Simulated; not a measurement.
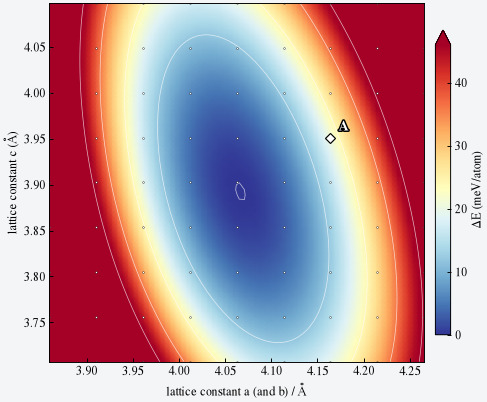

YSi2 (P6/mmm, No. 191; 3 atoms in the cell). 
- The energy is mapped over the lattice constants a and c of the conventional cell.
- First axis: lattice constant a (and b). Second axis: lattice constant c.
- Nothing is relaxed (symmetry fixes all fractional coordinates).
- Grid: 9 × 9 points.
- All energies are given in meV/atom relative to the lowest grid point.
- All numbers below come from DFT PBEsol, scalar-relativistic, plane waves, PAW. Settings: cutoff 420 eV, k-mesh 12×12×10 in the order of the run's cell vectors, methfessel-paxton smearing 0.35 eV, no spin polarisation.

The picture shows a smooth colour map with a few white contour lines, dots at the grid points, one colour for all values above the top of the scale, the point A. Between grid points the surface is interpolated.

> Is A at rest? If not, where is it pushed?

A, at lattice constant a (and b) = 4.164 Å, lattice constant c = 3.951 Å, is not a stationary point. The computed force is 330 meV/atom for each Å towards smaller values of lattice constant a (and b) and 126 meV/atom for each Å towards smaller values of lattice constant c.

Timing: the run behind this (3 atoms in its input) took 5.4 min on one thread of Arm Neoverse V2. Command: `dft run input.yaml --threads 1 --pin off --max-ram 2048MiB --backend cpu --events-out ev --progress --plain --runs-dir out`. The host was shared, so the time is rough. The program was a development build.
